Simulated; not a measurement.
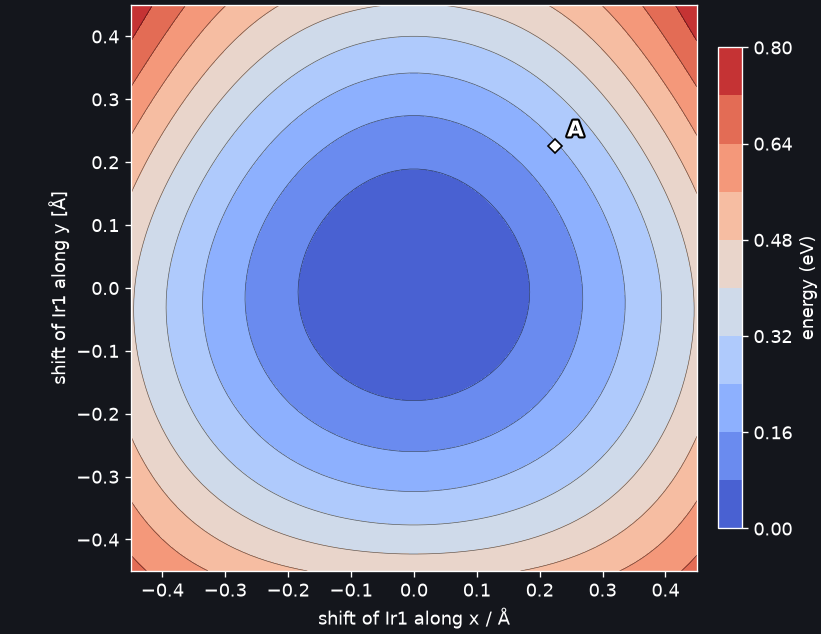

Ir (P6_3/mmc, No. 194; 2 atoms in the cell). Atom Ir1 is moved over a plane while all other atoms and the cell stay fixed (its periodic images move with it) (x along [1 0 0], y along [1 2 0], z along [0 0 1] of the conventional cell). First axis: shift of Ir1 along x. Second axis: shift of Ir1 along y. The grid has 5 × 5 points; 15 points were computed and 10 follow by symmetry. Points are written as (first, second). Energies: eV per cell, counted from the lowest grid point. The reference cell is the one listed in the database, not relaxed at this level. Computed with DFT PBEsol, scalar-relativistic, plane waves, PAW. Settings: cutoff 420 eV, k-mesh 18×18×12 in the order of the run's cell vectors, gaussian smearing 0.15 eV, no spin polarisation.

Drawn: filled contours, the point A. Between grid points the surface is interpolated.

### Is A at rest? If not, where is it pushed?

A, at (0.225 Å, 0.225 Å), is not a stationary point. The computed force is 1.4 eV/Å in the plane, pointing down and left in the picture (components −1.1 and −0.9 eV/Å).
